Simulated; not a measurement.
**Single-point calculation of MgO$_{2}$**

System: MgO$_{2}$ (Pa-3, 48 atoms in the cell).
Method: DFT PBE, scalar-relativistic, plane waves, PAW, no spin polarisation.

The structure derives from a Materials Project entry.

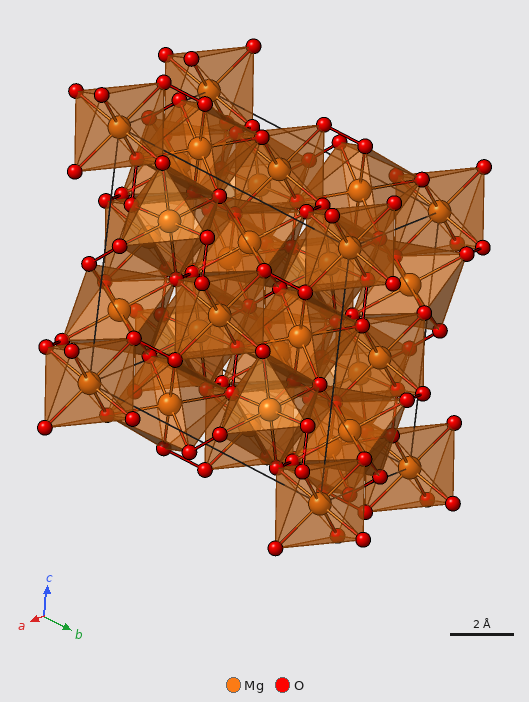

Figure 1. The structure (polyhedral view of the cell of the calculation, seen slightly off an axis; polyhedra are completed across the faces of the cell). An atom can appear more than once, as a periodic image.

### Key numbers

```tsv
quantity	value
outcome	converged
space group (tolerance 0.01 Å)	Pa-3 (205)
electrons treated	352
free energy	−48940.0029 eV
Fermi energy	9.075 eV
gap on the k-point mesh	4.02 eV
largest force (length of the vector)	0.081 eV/Å
hardware	4 threads of Arm Neoverse N1, 98 GiB of memory available, shared host
wall time	7.2 s (CPU time 27 s)
peak memory	1.5 GiB
```

### The input
```yaml
crystal:
  lattice:
    - [-4.828612, 4.828612, 4.828612]
    - [4.828612, -4.828612, 4.828612]
    - [4.828612, 4.828612, -4.828612]
  atoms:
    - { symbol: Mg, position: [0.5, 0.25, 0.25] }
    - { symbol: Mg, position: [0.0, 0.75, 0.25] }
    - { symbol: Mg, position: [0.0, 0.25, 0.75] }
    - { symbol: Mg, position: [0.5, 0.75, 0.75] }
    - { symbol: Mg, position: [0.75, 0.25, 0.0] }
    - { symbol: Mg, position: [0.25, 0.75, 0.0] }
    - { symbol: Mg, position: [0.25, 0.25, 0.5] }
    - { symbol: Mg, position: [0.75, 0.75, 0.5] }
    - { symbol: Mg, position: [0.75, 0.0, 0.25] }
    - { symbol: Mg, position: [0.25, 0.5, 0.25] }
    - { symbol: Mg, position: [0.25, 0.0, 0.75] }
    - { symbol: Mg, position: [0.75, 0.5, 0.75] }
    - { symbol: Mg, position: [0.0, 0.0, 0.0] }
    - { symbol: Mg, position: [0.5, 0.5, 0.0] }
    - { symbol: Mg, position: [0.5, 0.0, 0.5] }
    - { symbol: Mg, position: [0.0, 0.5, 0.5] }
    - { symbol: O, position: [0.0, 0.160576, 0.25] }
    - { symbol: O, position: [0.5, 0.660576, 0.25] }
    - { symbol: O, position: [0.5, 0.160576, 0.75] }
    - { symbol: O, position: [0.0, 0.660576, 0.75] }
    - { symbol: O, position: [0.160576, 0.25, 0.0] }
    - { symbol: O, position: [0.660576, 0.75, 0.0] }
    - { symbol: O, position: [0.660576, 0.25, 0.5] }
    - { symbol: O, position: [0.160576, 0.75, 0.5] }
    - { symbol: O, position: [0.25, 0.0, 0.160576] }
    - { symbol: O, position: [0.75, 0.5, 0.160576] }
    - { symbol: O, position: [0.75, 0.0, 0.660576] }
    - { symbol: O, position: [0.25, 0.5, 0.660576] }
    - { symbol: O, position: [0.589424, 0.089424, 0.089424] }
    - { symbol: O, position: [0.089424, 0.589424, 0.089424] }
    - { symbol: O, position: [0.089424, 0.089424, 0.589424] }
    - { symbol: O, position: [0.589424, 0.589424, 0.589424] }
    - { symbol: O, position: [0.410576, 0.410576, 0.410576] }
    - { symbol: O, position: [0.910576, 0.910576, 0.410576] }
    - { symbol: O, position: [0.910576, 0.410576, 0.910576] }
    - { symbol: O, position: [0.410576, 0.910576, 0.910576] }
    - { symbol: O, position: [0.25, 0.0, 0.339424] }
    - { symbol: O, position: [0.75, 0.5, 0.339424] }
    - { symbol: O, position: [0.75, 0.0, 0.839424] }
    - { symbol: O, position: [0.25, 0.5, 0.839424] }
    - { symbol: O, position: [0.339424, 0.25, 0.0] }
    - { symbol: O, position: [0.839424, 0.75, 0.0] }
    - { symbol: O, position: [0.839424, 0.25, 0.5] }
    - { symbol: O, position: [0.339424, 0.75, 0.5] }
    - { symbol: O, position: [0.0, 0.339424, 0.25] }
    - { symbol: O, position: [0.5, 0.839424, 0.25] }
    - { symbol: O, position: [0.5, 0.339424, 0.75] }
    - { symbol: O, position: [0.0, 0.839424, 0.75] }
basis:
  ecutwfc: 420
  fft_grid_basis: typed
kpoints:
  mp_grid: { grid: [2, 2, 2] }
hamiltonian:
  xc: pbe
  pseudopotentials: { kind: paw }
scf:
  occupations: { method: gaussian, width: 0.05 }
output:
  forces: true
  stress: false
  eigenvalues: true
  bader: false
  write_density: true
  volumetric_format: npy
```

Launched with:
```bash
dft run input.yaml --threads 4 --pin off --max-ram 10240MiB --backend cpu --events-out ev --progress --plain --runs-dir out
```

### The program's output
```
Engine: dft, aarch64-unknown-linux-gnu
Pseudopotentials: kind: paw
Pseudopotential: Mg, paw, valence charge 10, recommended cutoff 420 eV (normal), Mg.paw
Pseudopotential: O, paw, valence charge 6, recommended cutoff 420 eV (normal), O.paw
Functional definition: PBE
  parameter kappa = 0.804
  parameter beta = 0.06672455060314922
  exchange = pbe_x(kappa = kappa, mu = beta*pi^2/3)
  correlation = pbe_c(beta = beta)
Crystal: 48 atoms, lattice volume = 450.326 Å³
Basis set: ecut = 420 eV, 8781 PW (Γ), exchange–correlation on 120×120×120 points (8 copies of the dense FFT grid, shifted against one another)
Bands: 224, of which v1, the nominal top of the filled ones, is band 176 counted from 1 (175 counted from 0)
Symmetry: 96 space group operations
Space group: Pa-3 (ITA 205), of the structure as read, at distance tolerance 7.7e-5 Å
k-points: 3 of 8
Non-local potential: Mg, projectors of the file, l = 0: 3, l = 1: 2, l = 2: 1
Non-local potential: O, projectors of the file, l = 0: 2, l = 1: 2, l = 2: 1
PAW form: soft (Blöchl's): semilocal exchange-correlation on the pseudo side does not see the compensation charge
PAW one-centre angular grid: Mg, 110 points (default); XC on 64 Gauss nodes
PAW one-centre angular grid: O, 110 points (default); XC on 64 Gauss nodes
Initial density: superposition of atomic densities (neutral atoms: chi_scale 0, normalization atom), corrected by the library's trained network
Initial wavefunctions: pseudopotential atomic-orbital guess
Functional: x = pbe(κ = 0.804, μ = 0.2195149727645171), c = pbe(β = 0.06672455060314922)
SCF iter   1: F=—  HF=-48939.995032 eV  |F-HF|=—  |Δ(HF+E_count)|=         —  Δρ=5.31e-3  dr2=7.74e-2  ethr=1.77e-3  ⟨swp⟩=6.0  Hψ=2601  notcnv=0  defer=41
preconditioner: auto → Resta (q_TF=auto, 2.619 Å⁻¹)  ε∞=3.7  [insulator: Δε(μ)=4.015 eV  Ē_g=15.899 eV  σ=0.050 eV  W_gap=1.00  n_scr=140 (ndim 8)  ℏωp=26.2 eV  f_vac=0.000  D(μ)=0.00/eV (n_scr^D=0)  ε∞_Penn≈3.7]
SCF iter   2: F=—  HF=-48939.994294 eV  |F-HF|=—  |Δ(HF+E_count)|=   7.39e-4  Δρ=2.29e-3  dr2=1.40e-2  ethr=2.20e-5  ⟨swp⟩=2.0  Hψ=875  notcnv=0  defer=69
SCF iter   3: F=—  HF=-48940.001253 eV  |F-HF|=—  |Δ(HF+E_count)|=   6.96e-3  Δρ=5.55e-4  dr2=8.07e-4  ethr=3.97e-6  ⟨swp⟩=2.0  Hψ=849  notcnv=0  defer=13
automatic band count: iteration 3 solves 204 bands in place of 224: the levels show a gap, and the empty bands left out lie too high to hold charge; the band table lists the bands solved (type scf.n_extra_bands for more)
SCF iter   4: F=—  HF=-48940.002106 eV  |F-HF|=—  |Δ(HF+E_count)|=   8.53e-4  Δρ=6.88e-5  dr2=1.48e-5  ethr=2.29e-7  ⟨swp⟩=2.0  Hψ=865  notcnv=0  defer=13
SCF iter   5: F=—  HF=-48940.002867 eV  |F-HF|=—  |Δ(HF+E_count)|=   7.61e-4  Δρ=1.77e-5  dr2=8.22e-7  ethr=4.21e-9  ⟨swp⟩=2.0  Hψ=1037  notcnv=0  defer=13
SCF iter   6: F=-48940.002869 eV  HF=-48940.002869 eV  |F-HF|=1.40e-8  |Δ(HF+E_count)|=   1.43e-6  Δρ=3.85e-6  dr2=5.12e-8  ethr=2.84e-11  ⟨swp⟩=9.3  Hψ=2468  notcnv=0
SCF 1 converged in 6 iterations: F = -48940.002869 eV  dr2 = 5.12e-8
  greatest PAW one-centre occupation: 1.000 electrons in one spin orbital (limit 2), on the Mg atom at site 11 (counted from 0), in its partial waves of l = 0
SCF converged after 6 iterations
Free energy (F): -48940.002869 eV
Harris-Foulkes:  -48940.002869 eV  (|F-HF|=1.40e-8)
Internal energy: -48940.002869 eV  (E = F + TS)
E sigma→0 (E₀):  -48940.002869 eV
Fermi energy:    9.074737 eV
--- Per-component energies (eV) ---
  E_band       = -5248.621169
  E_kinetic    = 6851.404956
  E_local      = -32080.376686  (includes V_loc(G=0)·N_el)
  E_nonlocal   = 3066.173775
  E_hartree    = 11053.455443
  E_xc         = -2840.955381
  E_vxc        = -3632.452509  (∫ρ·V_xc dr)
  E_paw        = -9719.572762  (= ΣΔE_a)
  E_vpaw       = -1560.388064  (= ΣTr[D̂ρ^β])
  E_aug_tail   = 0.079103  (compensation charges beyond the density's cutoff)
  E_ewald      = -25270.211318
  E_smearing   = -0.000000  (= −TS)
  E_closure    = -0.000000  (closes the sum)
  Σ components = -48940.002869   (vs F -48940.002869, Δ=0.00e0)
--- Forces (eV/Å), atoms counted from 1 ---
  atom   1  Mg    -0.00000000    -0.00000000    -0.00000000
  atom   2  Mg    -0.00000000    -0.00000000     0.00000000
  atom   3  Mg    -0.00000000     0.00000000     0.00000000
  atom   4  Mg    -0.00000000     0.00000000    -0.00000000
  atom   5  Mg    -0.00000000    -0.00000000     0.00000000
  atom   6  Mg    -0.00000000     0.00000000     0.00000000
  atom   7  Mg    -0.00000000     0.00000000    -0.00000000
  atom   8  Mg    -0.00000000    -0.00000000    -0.00000000
  atom   9  Mg     0.00000000    -0.00000000    -0.00000000
  atom  10  Mg     0.00000000     0.00000000    -0.00000000
  atom  11  Mg     0.00000000     0.00000000     0.00000000
  atom  12  Mg     0.00000000     0.00000000    -0.00000000
  atom  13  Mg     0.00000000    -0.00000000     0.00000000
  atom  14  Mg     0.00000000    -0.00000000    -0.00000000
  atom  15  Mg     0.00000000    -0.00000000    -0.00000000
  atom  16  Mg     0.00000000     0.00000000     0.00000000
  atom  17  O      0.04676377    -0.04676377     0.04676377
  atom  18  O      0.04676377    -0.04676377     0.04676377
  atom  19  O      0.04676377    -0.04676377     0.04676377
  atom  20  O      0.04676377    -0.04676377     0.04676377
  atom  21  O     -0.04676377     0.04676377     0.04676377
  atom  22  O     -0.04676377     0.04676377     0.04676377
  atom  23  O     -0.04676377     0.04676377     0.04676377
  atom  24  O     -0.04676377     0.04676377     0.04676377
  atom  25  O      0.04676377     0.04676377    -0.04676377
  atom  26  O      0.04676377     0.04676377    -0.04676377
  atom  27  O      0.04676377     0.04676377    -0.04676377
  atom  28  O      0.04676377     0.04676377    -0.04676377
  atom  29  O     -0.04676377    -0.04676377    -0.04676377
  atom  30  O     -0.04676377    -0.04676377    -0.04676377
  atom  31  O     -0.04676377    -0.04676377    -0.04676377
  atom  32  O     -0.04676377    -0.04676377    -0.04676377
  atom  33  O      0.04676377     0.04676377     0.04676377
  atom  34  O      0.04676377     0.04676377     0.04676377
  atom  35  O      0.04676377     0.04676377     0.04676377
  atom  36  O      0.04676377     0.04676377     0.04676377
  atom  37  O     -0.04676377    -0.04676377     0.04676377
  atom  38  O     -0.04676377    -0.04676377     0.04676377
  atom  39  O     -0.04676377    -0.04676377     0.04676377
  atom  40  O     -0.04676377    -0.04676377     0.04676377
  atom  41  O      0.04676377    -0.04676377    -0.04676377
  atom  42  O      0.04676377    -0.04676377    -0.04676377
  atom  43  O      0.04676377    -0.04676377    -0.04676377
  atom  44  O      0.04676377    -0.04676377    -0.04676377
  atom  45  O     -0.04676377     0.04676377    -0.04676377
  atom  46  O     -0.04676377     0.04676377    -0.04676377
  atom  47  O     -0.04676377     0.04676377    -0.04676377
  atom  48  O     -0.04676377     0.04676377    -0.04676377
  max |Σ_I F_I| component: 1.80e-16 eV/Å
--- Band table (eV) ---
  k-point 0: bands = ["-65.6253", "-65.6240", "-65.6240", "-65.6240", "-65.6240", "-65.6240", "-65.6240", "-65.6240", "-65.6240", "-65.6240", "-65.6240", "-65.6240", "-65.6240", "-65.6236", "-65.6236", "-65.6236", "-32.3980", "-32.3980", "-32.3980", "-32.3944", "-32.3944", "-32.3944", "-32.3944", "-32.3944", "-32.3944", "-32.3944", "-32.3944", "-32.3944", "-32.3944", "-32.3944", "-32.3944", "-32.3900", "-32.3865", "-32.3865", "-32.3865", "-32.3865", "-32.3865", "-32.3865", "-32.3865", "-32.3865",
      "-32.3865", "-32.3865", "-32.3865", "-32.3865", "-32.3853", "-32.3853", "-32.3853", "-32.3832", "-32.3832", "-32.3796", "-32.3796", "-32.3796", "-32.3796", "-32.3796", "-32.3796", "-32.3796", "-32.3796", "-32.3796", "-32.3796", "-32.3796", "-32.3796", "-32.3769", "-32.3769", "-32.3769", "-14.0466", "-13.4089", "-13.4089", "-13.4089", "-13.4089", "-13.4089", "-13.4089", "-13.4089", "-13.4089", "-13.4089", "-13.4089", "-13.4089", "-13.4089", "-13.2401", "-13.2401", "-13.2401",
      "-7.6679", "-7.6679", "-7.6679", "-7.6311", "-7.6311", "-7.6311", "-7.6311", "-7.6311", "-7.6311", "-7.6311", "-7.6311", "-7.6311", "-7.6311", "-7.6311", "-7.6311", "-7.2464", "0.8978", "0.8978", "0.8978", "0.8978", "0.8978", "0.8978", "0.8978", "0.8978", "0.8978", "0.8978", "0.8978", "0.8978", "1.1955", "1.5614", "1.5614", "1.5614", "1.9340", "1.9340", "1.9340", "2.6967", "2.6967", "2.6967", "2.6967", "2.6967",
      "2.6967", "2.6967", "2.6967", "2.6967", "2.6967", "2.6967", "2.6967", "2.8394", "2.8394", "3.3206", "3.3206", "3.3206", "3.3206", "3.3206", "3.3206", "3.3206", "3.3206", "3.3206", "3.3206", "3.3206", "3.3206", "3.8429", "3.8429", "3.8429", "5.1298", "5.1298", "5.1298", "6.3924", "6.3924", "6.3924", "6.3924", "6.3924", "6.3924", "6.3924", "6.3924", "6.3924", "6.3924", "6.3924", "6.3924", "6.5760",
      "6.5760", "6.5760", "6.5802", "6.5802", "6.5802", "6.5802", "6.5802", "6.5802", "6.5802", "6.5802", "6.5802", "6.5802", "6.5802", "6.5802", "7.0642", "7.0642", "11.3126", "11.3126", "11.3126", "11.3126", "11.3126", "11.3126", "11.3126", "11.3126", "11.3126", "11.3126", "11.3126", "11.3126", "11.6605", "11.6705", "11.6705", "11.6705", "13.6506", "16.7268", "16.7268", "16.7268", "16.7268", "16.7268", "16.7268", "16.7268",
      "16.7268", "16.7268", "16.7268", "16.7268"]
  k-point 1: bands = ["-65.6248", "-65.6248", "-65.6242", "-65.6242", "-65.6242", "-65.6242", "-65.6238", "-65.6238", "-65.6238", "-65.6238", "-65.6238", "-65.6238", "-65.6238", "-65.6238", "-65.6236", "-65.6236", "-32.3978", "-32.3978", "-32.3978", "-32.3978", "-32.3954", "-32.3954", "-32.3953", "-32.3953", "-32.3949", "-32.3949", "-32.3949", "-32.3949", "-32.3941", "-32.3941", "-32.3910", "-32.3910", "-32.3872", "-32.3872", "-32.3860", "-32.3860", "-32.3858", "-32.3858", "-32.3858", "-32.3858",
      "-32.3849", "-32.3849", "-32.3833", "-32.3833", "-32.3831", "-32.3831", "-32.3825", "-32.3825", "-32.3821", "-32.3821", "-32.3821", "-32.3821", "-32.3806", "-32.3806", "-32.3806", "-32.3806", "-32.3796", "-32.3796", "-32.3796", "-32.3796", "-32.3794", "-32.3794", "-32.3774", "-32.3774", "-13.8247", "-13.8247", "-13.5150", "-13.5150", "-13.5150", "-13.5150", "-13.3266", "-13.3266", "-13.3265", "-13.3265", "-13.2969", "-13.2969", "-13.2969", "-13.2969", "-13.2330", "-13.2330",
      "-7.6831", "-7.6831", "-7.6831", "-7.6831", "-7.6768", "-7.6768", "-7.6439", "-7.6439", "-7.6318", "-7.6318", "-7.5979", "-7.5979", "-7.5979", "-7.5979", "-7.4051", "-7.4051", "0.7190", "0.7190", "0.7849", "0.7849", "0.7849", "0.7849", "1.0243", "1.0243", "1.1593", "1.1593", "1.3959", "1.3959", "1.4017", "1.4017", "1.4017", "1.4017", "1.9700", "1.9700", "1.9700", "1.9700", "2.3550", "2.3550", "2.4307", "2.4307",
      "2.5232", "2.5232", "2.6401", "2.6401", "2.8435", "2.8435", "2.8435", "2.8435", "3.0343", "3.0343", "3.2407", "3.2407", "3.2407", "3.2407", "3.5271", "3.5271", "3.5673", "3.5673", "3.6257", "3.6257", "3.6726", "3.6726", "3.6726", "3.6726", "5.7067", "5.7067", "5.8395", "5.8395", "5.8983", "5.8983", "6.2005", "6.2005", "6.2005", "6.2005", "6.3797", "6.3797", "6.3797", "6.3797", "6.5274", "6.5274",
      "6.5274", "6.5274", "6.5414", "6.5414", "6.5977", "6.5977", "6.6476", "6.6476", "6.6826", "6.6826", "6.6826", "6.6826", "6.8324", "6.8324", "6.8961", "6.8961", "11.0864", "11.0864", "11.2509", "11.2509", "11.2509", "11.2509", "11.4087", "11.4087", "11.5154", "11.5154", "11.5324", "11.5324", "11.5324", "11.5324", "11.5677", "11.5677", "14.9703", "14.9703", "16.2010", "16.2010", "16.2010", "16.2010", "17.3035", "17.3035",
      "17.3035", "17.3035", "17.3226", "17.3226"]
  k-point 2: bands = ["-65.6244", "-65.6244", "-65.6244", "-65.6244", "-65.6244", "-65.6244", "-65.6240", "-65.6240", "-65.6240", "-65.6240", "-65.6235", "-65.6235", "-65.6235", "-65.6235", "-65.6235", "-65.6235", "-32.4016", "-32.4016", "-32.4016", "-32.4016", "-32.3920", "-32.3920", "-32.3920", "-32.3920", "-32.3920", "-32.3920", "-32.3917", "-32.3917", "-32.3917", "-32.3917", "-32.3917", "-32.3917", "-32.3881", "-32.3881", "-32.3881", "-32.3881", "-32.3881", "-32.3881", "-32.3862", "-32.3862",
      "-32.3862", "-32.3862", "-32.3862", "-32.3862", "-32.3811", "-32.3811", "-32.3811", "-32.3811", "-32.3811", "-32.3811", "-32.3807", "-32.3807", "-32.3807", "-32.3807", "-32.3807", "-32.3807", "-32.3806", "-32.3806", "-32.3806", "-32.3806", "-32.3788", "-32.3788", "-32.3788", "-32.3788", "-13.6456", "-13.6456", "-13.6456", "-13.6456", "-13.6456", "-13.6456", "-13.3756", "-13.3756", "-13.3756", "-13.3756", "-13.2145", "-13.2145", "-13.2145", "-13.2145", "-13.2145", "-13.2145",
      "-7.7177", "-7.7177", "-7.7177", "-7.7177", "-7.6650", "-7.6650", "-7.6650", "-7.6650", "-7.6650", "-7.6650", "-7.4983", "-7.4983", "-7.4983", "-7.4983", "-7.4983", "-7.4983", "0.7503", "0.7503", "0.7503", "0.7503", "0.7503", "0.7503", "1.2675", "1.2675", "1.2675", "1.2675", "1.2675", "1.2675", "1.5625", "1.5625", "1.5625", "1.5625", "1.6840", "1.6840", "1.6840", "1.6840", "2.3739", "2.3739", "2.3739", "2.3739",
      "2.3739", "2.3739", "2.7747", "2.7747", "2.7747", "2.7747", "2.7747", "2.7747", "3.1937", "3.1937", "3.1937", "3.1937", "3.1937", "3.1937", "3.5537", "3.5537", "3.5537", "3.5537", "3.5537", "3.5537", "3.7735", "3.7735", "3.7735", "3.7735", "6.1225", "6.1225", "6.1225", "6.1225", "6.1225", "6.1225", "6.2067", "6.2067", "6.2067", "6.2067", "6.2067", "6.2067", "6.3384", "6.3384", "6.3384", "6.3384",
      "6.3563", "6.3563", "6.3563", "6.3563", "6.3563", "6.3563", "6.5096", "6.5096", "6.5096", "6.5096", "6.9442", "6.9442", "6.9442", "6.9442", "6.9442", "6.9442", "11.1064", "11.1064", "11.1064", "11.1064", "11.1064", "11.1064", "11.5333", "11.5333", "11.5333", "11.5333", "11.5333", "11.5333", "11.6006", "11.6006", "11.6006", "11.6006", "15.9475", "15.9475", "15.9475", "15.9475", "15.9475", "15.9475", "16.6218", "16.6218",
      "16.6218", "16.6218", "17.8170", "17.8170"]
```

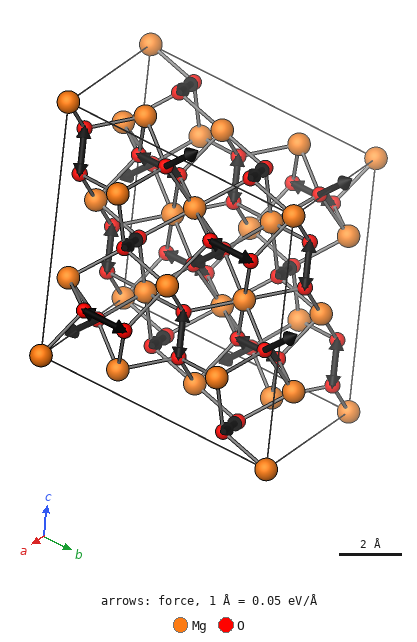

Figure 2. Forces on the atoms as black arrows (ball-and-stick view of the cell of the calculation, seen slightly off an axis). The largest act on all 32 O atoms (0.08 eV/Å). Atoms are counted from 1 in the order of the input and aren't labelled in the picture. The geometry is not a stationary point of this energy.
